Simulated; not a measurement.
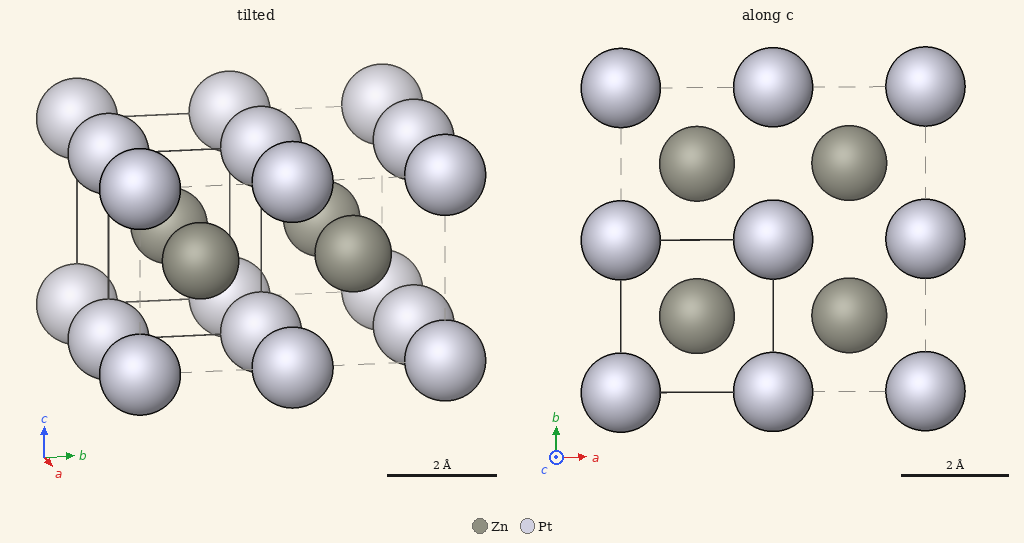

Structure drawing (spheres-only), viewed slightly off an axis and along the c axis. The structure is repeated 2×2×1 times; solid lines mark one unit cell. Cell: a = 2.864 Å, b = 2.864 Å, c = 3.510 Å, α = 90.00°, β = 90.00°, γ = 89.71°.

Description:

The material is ZnPt. Strictly the space group is Cmmm (No. 65, within 0.01 Å). It is a distorted form of a primitive tetragonal structure, space group P4/mmm (No. 123) within 0.25 Å: CuAu (L1₀) type. Counting shared atoms by their share gives 1 Zn, 1 Pt, or 2 atoms. The coordination shell of Zn holds eight Pt and four Zn in a distorted cuboctahedral arrangement (about 2.7 Å to Pt, 2.9 Å to Zn). The Pt atoms are each bonded to eight Zn and four Pt in a distorted cuboctahedral arrangement (about 2.7 Å to Zn, 2.9 Å to Pt).

The starting point was a structure as deposited in the Crystallography Open Database. The cell was then strained or its atoms displaced on purpose. It went into a calculation with the program.

At this level of theory the cell isn't at rest (stretched, at -11 GPa), so its distances can differ from those at equilibrium, the more so the softer the solid.

Timing: the LDA single point behind this (2 atoms in its input) needed 9.2 s of wall time on one thread (processor not recorded). The program was a development build.
